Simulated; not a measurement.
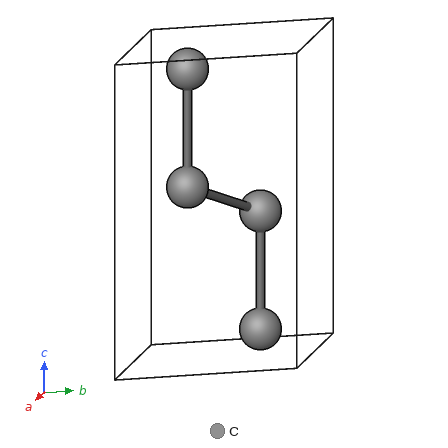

System: C, space group P6_3/mmc (No. 194). The picture shows the cell.

The given structure:
```yaml
crystal:
  lattice:
    - [2.51156, 0.00000, 0.00000]
    - [-1.25578, 2.17508, 0.00000]
    - [0.00000, 0.00000, 4.18036]
  atoms:
    - { symbol: C, position: [0.33333, 0.66667, 0.06273] }
    - { symbol: C, position: [0.66667, 0.33333, 0.56273] }
    - { symbol: C, position: [0.33333, 0.66667, 0.43727] }
    - { symbol: C, position: [0.66667, 0.33333, 0.93727] }
```

How it was computed, with an electronic-structure code: one atom of a crystal moved over a plane, all else fixed, by plane-wave density functional theory with PAW datasets, free energies less that of the undisturbed cell. Level: PBE, no spin polarisation.

wave cutoff 420 eV; k mesh 12×12×6; occupations Gaussian; smearing width 0.05 eV; k shift (0, 0, 0) (mesh steps); start relaxed; moved atom 1; direction 1 (0, 1, 0) (Cartesian unit vector); direction 2 (0, 0, 1) (Cartesian unit vector).

Describe the result: the map of the energy change over displacement d2 and displacement d1. The grid: displacement d2 −0.45, −0.225, 0, 0.225, 0.45 Å; displacement d1 −0.45, −0.225, 0, 0.225, 0.45 Å.

At the origin the energy is lower than all eight neighbouring grid points, so a minimum lies at or close to the given structure. The energy change is least, 0.0 eV/cell, at displacement d2 of 0 Å and displacement d1 of 0 Å, and largest, 12.1 eV/cell, at displacement d2 of −0.45 Å and displacement d1 of 0.45 Å.

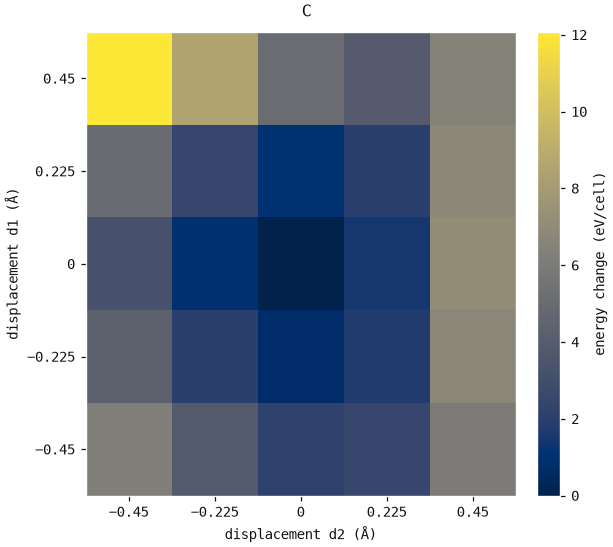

Caveats: atoms far too close at some points of the scan; gap closes along the scan on a mesh chosen for the insulator.

Cost: 25 of the runs behind this (PBE single point; inputs of 4 atoms) took 0.93 to 6.8 s of wall time each (median 4.4 s), on 2 threads of Intel Xeon Platinum 8259CL (Skylake/Cascade Lake). Launch command: `dft run input.yaml --threads 2 --pin off --max-ram 5120MiB --backend cpu --events-out ev --progress --plain --runs-dir out`. The hosts were shared with other jobs. The program was a development build.
